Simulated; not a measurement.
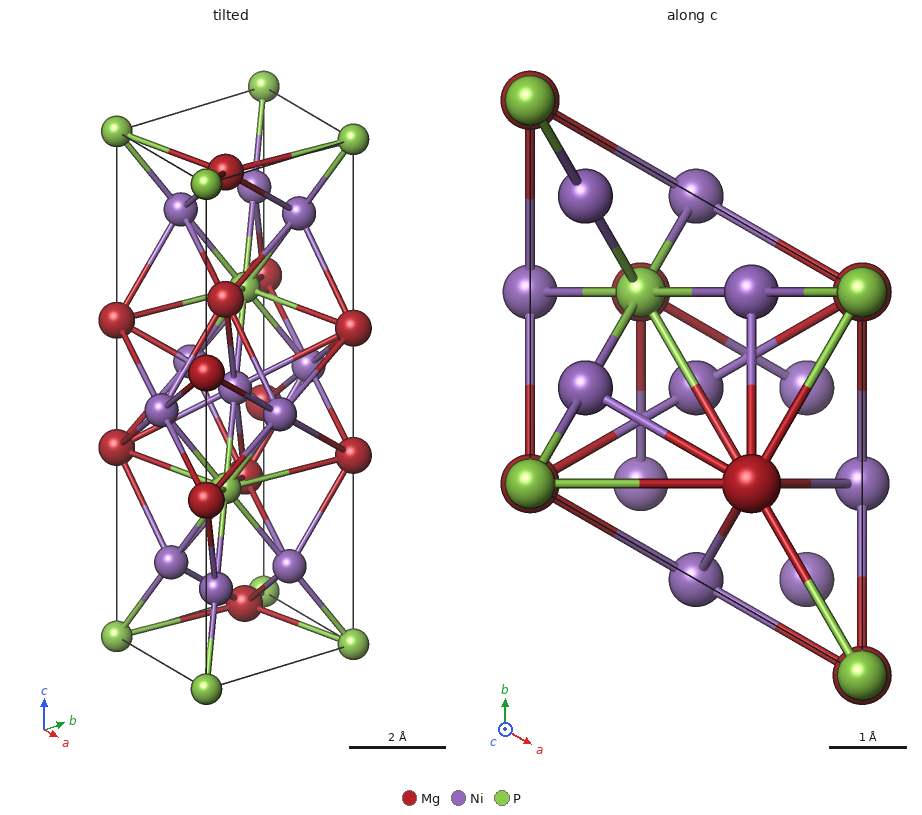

We look at a ball-and-stick model of the crystal slightly off an axis and along the c axis. The conventional unit cell is drawn as a box. Cell: a = 4.99 Å, b = 4.99 Å, c = 10.86 Å, α = 90.00°, β = 90.00°, γ = 120.00°.

It derives from a structure listed in the Materials Project. Earlier steps of the study may have refined or changed the cell and positions. It was run through an electronic-structure code as a DFT input.

> Explain the picture.

Formula: Mg$_{2}$Ni$_{3}$P. Space group R-3m (No. 166), lattice rhombohedral (trigonal R). The cell has 18 atoms, namely 6 Mg, 9 Ni, 3 P. P bonds to six Mg and six Ni (about 2.9 Å to Mg, 2.3 Å to Ni). Some metal-metal contacts may not be counted. The bonds build a three-dimensional framework.

The numbers come from DFT PBEsol, scalar-relativistic, plane waves, PAW, using wavefunction cutoff 420 eV, k-points about 0.17 Å⁻¹ apart, Gaussian smearing of 0.1 eV, no spin polarisation (a spin-restricted run, not always the ground state).

> What is the electronic character?

No gap: in this calculation bands cross the Fermi level.

> How charged are the atoms, by the Bader scheme?

Mg +1.54 e; Ni -0.74 e; P -0.86 e.

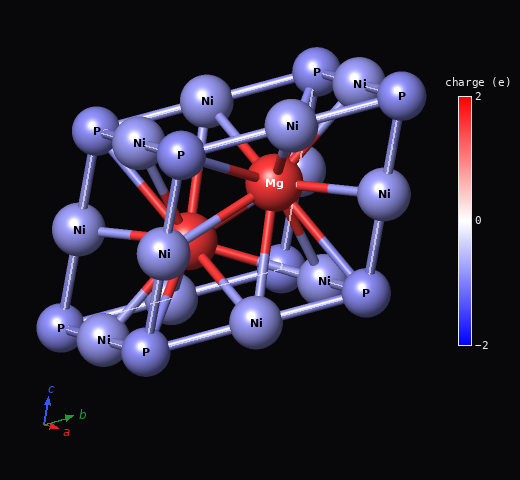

The atoms coloured by those charges. The run's cell of 6 atoms is drawn, so axes and origin can differ from the first picture.

> Does this geometry sit at a stationary point of the energy?

No. The largest force is 0.02 eV/Å. The pressure is -5.0 GPa, so the cell would contract.

Cost: the PBEsol single point behind this (6 atoms in its input) needed 2.4 min (wall time) on one thread of Arm Neoverse V1. Launch command: `dft run input.yaml --threads 1 --pin off --max-ram 2560MiB --backend cpu --events-out ev --progress --plain --runs-dir out`. The host was shared, so the time is rough. The program was a development build.
